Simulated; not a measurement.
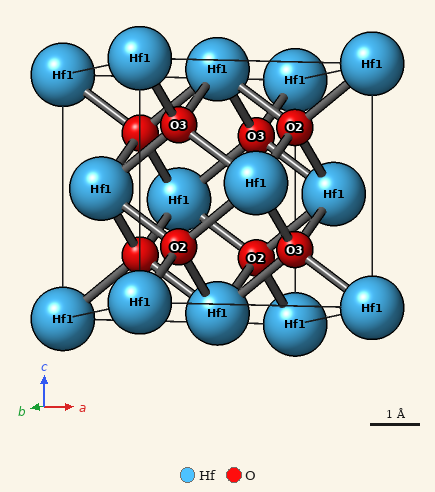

**Figure 1.** The input geometry (ball-and-stick view of the cell 4 times as large as that of the calculation, set on its symmetry axes, seen at an oblique angle; atoms are numbered from 1 in the order of the input). An atom can appear more than once, as a periodic image.

# Run report: HfO2, band-structure calculation

- system: HfO2 (Fm-3m, 3 atoms in the cell)
- method: DFT PBE, scalar-relativistic, plane waves, PAW, no spin polarisation

The structure comes from a database or a generator, so it may or may not be a known phase. Figures and captions count atoms from 1; the log counts them from 0 in places.

### The input
```yaml
crystal:
  lattice:
    - [0.0, 2.5488057759, 2.5488057759]
    - [2.5488057759, 0.0, 2.5488057759]
    - [2.5488057759, 2.5488057759, 0.0]
  atoms:
    - { symbol: Hf, position: [0.0, 0.0, 0.0] }
    - { symbol: O, position: [0.25, 0.25, 0.25] }
    - { symbol: O, position: [0.75, 0.75, 0.75] }
basis:
  ecutwfc: 420
kpoints:
  mp_grid: { grid: [8, 8, 8] }
  band_path:
    path:
      - [[0.0, 0.0, 0.0], [0.5, 0.0, 0.5], [0.625, 0.25, 0.625]]
      - [[0.375, 0.375, 0.75], [0.0, 0.0, 0.0], [0.5, 0.5, 0.5], [0.5, 0.25, 0.75], [0.5, 0.0, 0.5]]
    npoints: 14
hamiltonian:
  xc: pbe
scf:
  occupations: { method: gaussian, width: 0.02 }
  n_extra_bands: 7
output:
  forces: true
  stress: true
  eigenvalues: true
  populations: true
  dos: { projected: true, de: 0.02, nscf_kmesh: { grid: [12, 12, 12] } }
  bader: true
  write_density: true
  write_potential: true
  elf: true
  volumetric_format: npy
```

Run as:
```bash
dft run input.yaml --threads 1 --pin off --max-ram 2560MiB --backend cpu --events-out ev --progress --plain --runs-dir out
```

### Log
```
scf.n_extra_bands = 7 over 19 filled bands (N_el = 38.0): the run solves 26 bands
Engine: dft, x86_64-unknown-linux-gnu
Pseudopotentials: kind: paw
Pseudopotential: Hf, paw, valence charge 26, recommended cutoff 420 eV (normal), Hf.paw
Pseudopotential: O, paw, valence charge 6, recommended cutoff 420 eV (normal), O.paw
Functional definition: PBE
  parameter kappa = 0.804
  parameter beta = 0.06672455060314922
  exchange = pbe_x(kappa = kappa, mu = beta*pi^2/3)
  correlation = pbe_c(beta = beta)
Crystal: 3 atoms, lattice volume = 33.116 Å³
Basis set: ecut = 420 eV, 645 PW (Γ), exchange–correlation on 50×50×50 points (8 copies of the dense FFT grid, shifted against one another)
Bands: 26, of which v1, the nominal top of the filled ones, is band 19 counted from 1 (18 counted from 0)
Symmetry: 48 space group operations
Space group: Fm-3m (ITA 225), of the structure as read, at distance tolerance 3.2e-5 Å
k-points: 29 of 512
Non-local potential: Hf, projectors of the file, l = 0: 3, l = 1: 2, l = 2: 2, l = 3: 3
Non-local potential: O, projectors of the file, l = 0: 2, l = 1: 2, l = 2: 1
PAW form: soft (Blöchl's): semilocal exchange-correlation on the pseudo side does not see the compensation charge
PAW one-centre angular grid: Hf, 590 points (default); XC on 64 Gauss nodes
PAW one-centre angular grid: O, 110 points (default); XC on 64 Gauss nodes
Initial density: superposition of atomic densities (neutral atoms: chi_scale 0, normalization atom), corrected by the library's trained network
Initial wavefunctions: pseudopotential atomic-orbital guess
Functional: x = pbe(κ = 0.804, μ = 0.2195149727645171), c = pbe(β = 0.06672455060314922)
SCF iter   1: F=—  HF=-16861.409049 eV  |F-HF|=—  |Δ(HF+E_count)|=         —  Δρ=2.41e-3  dr2=1.37e-3  ethr=1.77e-3  ⟨swp⟩=5.2  Hψ=2801  notcnv=0
preconditioner: auto → none  [insulator: Δε(μ)=3.764 eV  Ē_g=20.226 eV  σ=0.020 eV  W_gap=1.00  n_scr=14 (ndim 8)  ℏωp=38.7 eV  f_vac=0.064  D(μ)=0.00/eV (n_scr^D=0)  ε∞_Penn≈4.7]
SCF iter   2: F=—  HF=-16861.409931 eV  |F-HF|=—  |Δ(HF+E_count)|=   8.81e-4  Δρ=1.79e-3  dr2=7.52e-4  ethr=3.61e-6  ⟨swp⟩=2.0  Hψ=1612  notcnv=0  defer=39
SCF iter   3: F=—  HF=-16861.409846 eV  |F-HF|=—  |Δ(HF+E_count)|=   8.48e-5  Δρ=6.82e-4  dr2=5.86e-5  ethr=1.98e-6  ⟨swp⟩=2.1  Hψ=1075  notcnv=0  defer=39
SCF iter   4: F=—  HF=-16861.410124 eV  |F-HF|=—  |Δ(HF+E_count)|=   2.78e-4  Δρ=1.02e-4  dr2=2.76e-6  ethr=1.54e-7  ⟨swp⟩=2.0  Hψ=1306  notcnv=0  defer=39
SCF iter   5: F=—  HF=-16861.410123 eV  |F-HF|=—  |Δ(HF+E_count)|=   2.91e-7  Δρ=5.08e-5  dr2=5.64e-7  ethr=7.28e-9  ⟨swp⟩=2.0  Hψ=1041  notcnv=0  defer=39
SCF iter   6: F=-16861.410123 eV  HF=-16861.410123 eV  |F-HF|=2.18e-8  |Δ(HF+E_count)|=   7.80e-8  Δρ=2.31e-5  dr2=9.13e-8  ethr=2.63e-10  ⟨swp⟩=10.0  Hψ=5218  notcnv=0
SCF 1 converged in 6 iterations: F = -16861.410123 eV  dr2 = 9.13e-8
  greatest PAW one-centre occupation: 0.999 electrons in one spin orbital (limit 2), on the Hf atom at site 0 (counted from 0), in its partial waves of l = 3
NSCF: frozen V_eff on 86 k-points
NSCF: frozen V_eff on 72 k-points
SCF converged after 6 iterations
Free energy (F): -16861.410123 eV
Harris-Foulkes:  -16861.410123 eV  (|F-HF|=2.18e-8)
Internal energy: -16861.410123 eV  (E = F + TS)
E sigma→0 (E₀):  -16861.410123 eV
Fermi energy:    17.602039 eV
--- Per-component energies (eV) ---
  E_band       = 40.216040
  E_kinetic    = 770.766711
  E_local      = -5782.481598  (includes V_loc(G=0)·N_el)
  E_nonlocal   = -1147.454981
  E_hartree    = 2649.090505
  E_xc         = -447.580885
  E_vxc        = -454.595784  (∫ρ·V_xc dr)
  E_paw        = -7242.401948  (= ΣΔE_a)
  E_vpaw       = 1355.777641  (= ΣTr[D̂ρ^β])
  E_aug_tail   = 0.005008  (compensation charges beyond the density's cutoff)
  E_ewald      = -5661.352934
  E_smearing   = -0.000000  (= −TS)
  E_closure    = -0.000000  (closes the sum)
  Σ components = -16861.410123   (vs F -16861.410123, Δ=0.00e0)
--- Forces (eV/Å), atoms counted from 1 ---
  atom   1  Hf    -0.00000000     0.00000000    -0.00000000
  atom   2  O     -0.00000000    -0.00000000     0.00000000
  atom   3  O     -0.00000000     0.00000000    -0.00000000
  max |Σ_I F_I| component: 4.63e-18 eV/Å
--- Stress (GPa, compression-positive) ---
       -0.005383       0.000000       0.000000
        0.000000      -0.005383       0.000000
       -0.000000       0.000000      -0.005383
  P = ⅓ Tr σ = -0.0054 GPa (-0.054 kbar)
--- Band table (eV; the first three rows and the last of 29) ---
  k-point 0: bands = ["-45.3801", "-13.9099", "-13.9099", "-13.9099", "-2.9439", "-0.1625", "4.7230", "4.7230", "4.7230", "4.7864", "4.7864", "4.7864", "4.9861", "10.4369", "10.4369", "10.4369", "15.1181", "15.1181", "15.1181", "19.5755", "19.5755", "21.3857", "25.9623", "25.9623", "25.9623", "29.7269"]
  k-point 1: bands = ["-45.3782", "-13.9739", "-13.9169", "-13.9169", "-2.7456", "-0.2996", "4.7260", "4.7260", "4.7268", "4.7810", "4.7810", "4.7865", "4.9426", "10.5876", "10.5876", "10.8541", "14.6589", "14.8393", "14.8393", "19.8532", "19.8532", "21.9969", "25.2875", "25.7061", "25.7061", "29.2033"]
  k-point 2: bands = ["-45.3736", "-14.1226", "-13.9337", "-13.9337", "-2.2744", "-0.5839", "4.7321", "4.7321", "4.7386", "4.7706", "4.7706", "4.7869", "4.8650", "10.9575", "10.9575", "11.8177", "13.7487", "14.3256", "14.3256", "20.2701", "20.2701", "22.6528", "24.7781", "25.2432", "25.2432", "28.1963"]
  k-point 28: bands = ["-45.3629", "-14.1890", "-14.1890", "-14.0290", "-1.0695", "-1.0695", "4.7491", "4.7510", "4.7517", "4.7564", "4.7564", "4.7770", "4.7770", "10.4951", "10.7061", "13.1737", "13.1737", "14.3141", "15.5247", "20.4832", "20.8155", "22.6739", "22.6739", "23.9012", "28.4713", "29.5561"]
--- Löwdin populations: 3 sites ---
  site symbol       q [e]
     0     Hf     24.5222
     1      O      6.6908
     2      O      6.6908
  spilling = 0.002532 (of n_electrons = 38.000000)
--- Bader charges: 3 sites ---
  site symbol  charge [e]  shift [e]
     0     Hf      2.6854     0.0040
     1      O     -1.3427     0.0020
     2      O     -1.3427     0.0020
  estimated error of the sums over rays = 2.2e-4 e
```

### File bader_charges.tsv
```
# site	symbol	x_ang	y_ang	z_ang	partial_charge_e	electrons	volume_ang3	relative_density_drop	shared_charge_e	partial_wave_shift_e
# quadrature_error_electrons = 2.2e-4
0	Hf	0.0000	0.0000	0.0000	2.68542	69.31458	9.92	-	2.68542	0.00399
1	O	1.2744	1.2744	1.2744	-1.34269	9.34269	11.60	-	-1.34269	0.00199
2	O	3.8232	3.8232	3.8232	-1.34273	9.34273	11.60	-	-1.34273	0.00199
```

### File populations.tsv
```
# site	symbol	l	j	q
# orbitals = lowdin
# n_electrons = 38.000000
# spilling = 0.002532
0	Hf	0_5S	-	1.969814
0	Hf	0_6S	-	0.448497
0	Hf	1_5P	-	5.987081
0	Hf	2_5D	-	2.118266
0	Hf	3_4F	-	13.998518
1	O	0_2S	-	1.702024
1	O	1_2P	-	4.988785
2	O	0_2S	-	1.702024
2	O	1_2P	-	4.988785
```

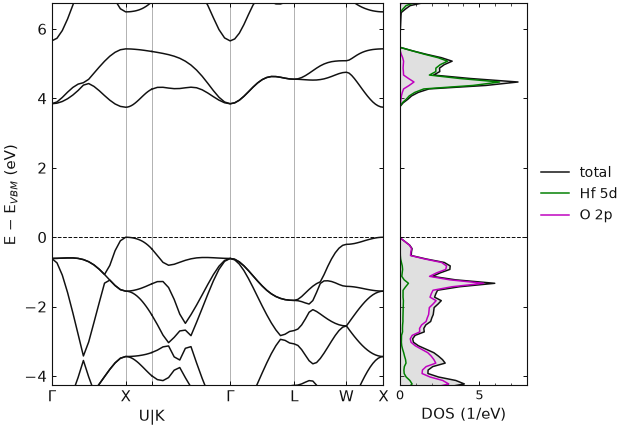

**Figure 2.** Band structure along Γ–X–U|K–Γ–L–W–X and density of states (projected on Löwdin-orthogonalised atomic shells), with energies from the valence-band top. There is a gap of 3.75 eV on this path, direct, at X.

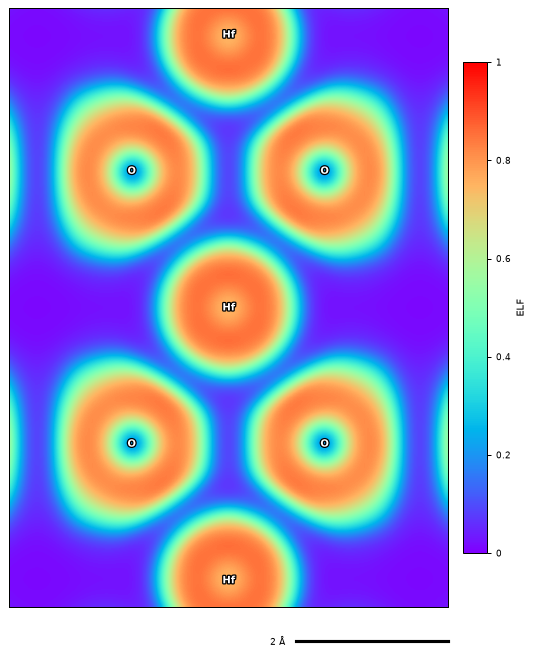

**Figure 3.** ELF on the (011) plane of the conventional cell. Hf–O (2.21 Å): the ELF peaks at about 0.85 in the valence shell of O, 0.6 Å from its nucleus, and drops to about 0.15 between the two atoms. The strong features right at Hf lie inside the PAW spheres (semicore, d or f shells) and say nothing about bonding. In a PAW calculation such maps are meaningful between the atoms, not at the nuclei.

### Key numbers

| quantity | value |
| --- | --- |
| outcome | converged |
| space group (tolerance 0.01 Å) | Fm-3m (225) |
| electrons treated | 38 |
| free energy | −16861.4101 eV |
| Fermi energy | 17.602 eV |
| gap on the k-point mesh | 3.75 eV |
| gap on the band path | 3.75 eV |
| pressure | −0.01 GPa |
| largest force (length of the vector) | under 0.001 eV/Å |
| hardware | 1 thread of Intel Xeon @ 2.50GHz (Skylake/Cascade Lake), 189 GiB of memory available, shared host |
| wall time | 35 s |
| peak memory | 0.34 GiB |

### Remarks

Spin–orbit coupling is left out, which matters for Hf.
